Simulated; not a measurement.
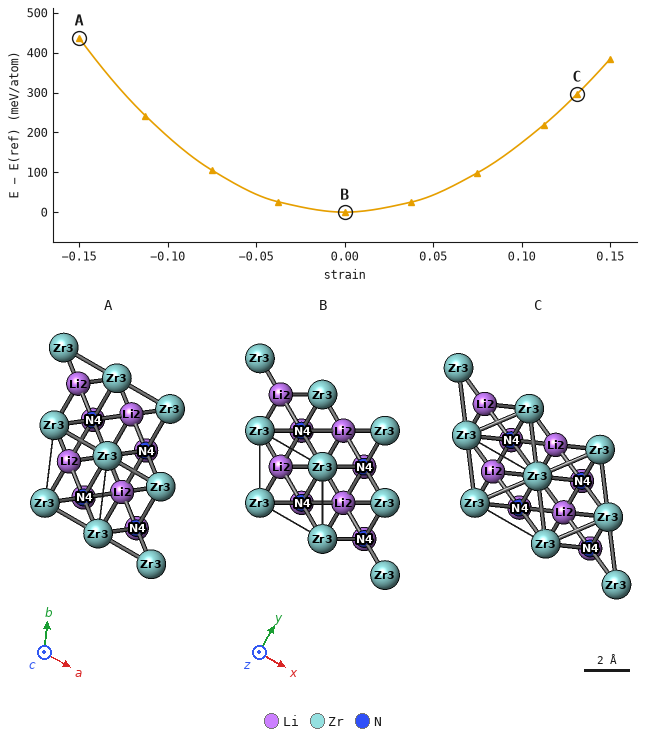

Energy scan for solid Li2ZrN2 (P-3m1), in which the cell is strained along x and oppositely along y, with the atoms kept at their fractional coordinates. x, y and z are the Cartesian axes of the input. The lettered frames are marked on the plot. The picture is a ball-and-stick view of the cell of the calculation, repeated 2 × 2 × 1 with one cell outlined, seen along the c axis.

Theory: DFT PBEsol, scalar-relativistic, plane waves, PAW. (plane-wave cutoff 420 eV; k-point mesh 9 × 9 × 6; occupations gaussian; smearing width 0.05 eV; no spin polarisation). Energies (free energies at the smearing named) are counted from the cell as listed in its source, which wasn't relaxed.

What does the scan show?

Answer. The lowest computed point lies at the strain 0.00 (0 meV/atom). The unrelaxed reference is under a pressure of −2.8 GPa. The distortion takes the space group from P-3m1 to C2/m. At the strain −0.15 the cell of the drawing goes a 3.278 → 2.787 Å, b 3.278 → 3.550 Å, γ 120.0° → 113.1°. The band gap on the mesh, 1.71 eV in the reference, closes at −0.15.

Timing: 10 of the runs behind this (PBEsol single point; inputs of 5 atoms) needed 1.6 to 4.2 s of wall time each (median 3.6 s), on one thread (processor not recorded). Launch command: `dft run input.yaml --threads 1 --pin off --max-ram 1228MiB --backend cpu --events-out ev --progress --plain --runs-dir out`. The program was a development build.
